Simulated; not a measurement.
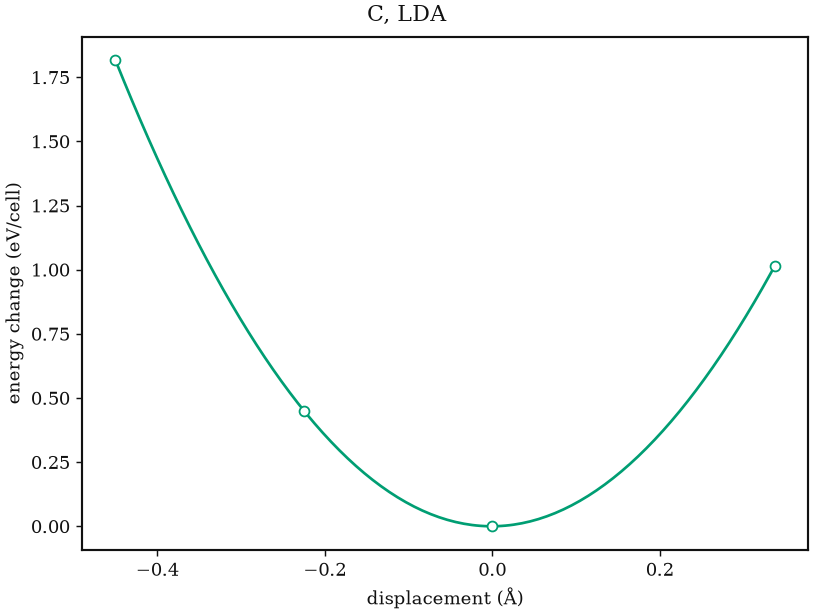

The picture above shows the energy change against displacement for C, space group R-3m (No. 166).

Structure:
```
CELL_PARAMETERS angstrom
1.22245 0.70578 11.09725
-1.22245 0.70578 11.09725
0.00000 -1.41156 11.09725
ATOMIC_POSITIONS crystal
C 0.04985 0.04985 0.04985
C 0.95015 0.95015 0.95015
C 0.28347 0.28347 0.28347
C 0.71653 0.71653 0.71653
```

How it was computed, with an electronic-structure code: one atom of a crystal moved along a line, all else fixed, by plane-wave density functional theory with PAW datasets, free energies less that of the undisturbed cell, pressure positive in compression; scalar-relativistic. Level: LDA, no spin polarisation.

- wave cutoff: 420 eV
- k mesh: 24×24×24
- occupations: Gaussian
- smearing width: 0.15 eV
- k shift: (0, 0, 0) (mesh steps)
- start: relaxed
- moved atom: 3
- direction: (0, 0, 1) (Cartesian unit vector)

From this curve and the settings, what does the calculation give for the force along the direction (sum over moved atoms), pressure and gap on the k mesh at the same points?

The force along the direction (sum over moved atoms) falls from 8.1 eV/Å at displacement −0.4500 Å to −6.1 eV/Å at 0.3375 Å, and changes sign near 0.00 Å. The pressure goes from −3.481 GPa at displacement −0.4500 Å to −1.936 GPa at 0.3375 Å, not monotonically, with a high of −0.022 GPa at 0.0000 Å. The gap on the k mesh is zero at displacement 0.0000 Å and open elsewhere, at most 0.199 eV at 0.3375 Å.

| displacement (Å) | force along the direction (sum over moved atoms) (eV/Å) | pressure (GPa) | gap on the k mesh (eV) |
| --- | --- | --- | --- |
| −0.4500 | 8.1 | −3.481 | 0.097 |
| −0.2250 | 4.0 | −1.107 | 0.010 |
| 0.0000 | 0.0 | −0.022 | 0.000 |
| 0.3375 | −6.1 | −1.936 | 0.199 |

Cost: 4 of the runs behind this (LDA single point; inputs of 4 atoms) took 51 to 92 s of wall time each, on one thread of Arm Neoverse V2. Launch command: `dft run input.yaml --threads 1 --pin off --max-ram 2560MiB --backend cpu --events-out ev --progress --plain --runs-dir out`. The hosts were shared, so the times are rough. The program was a development build.
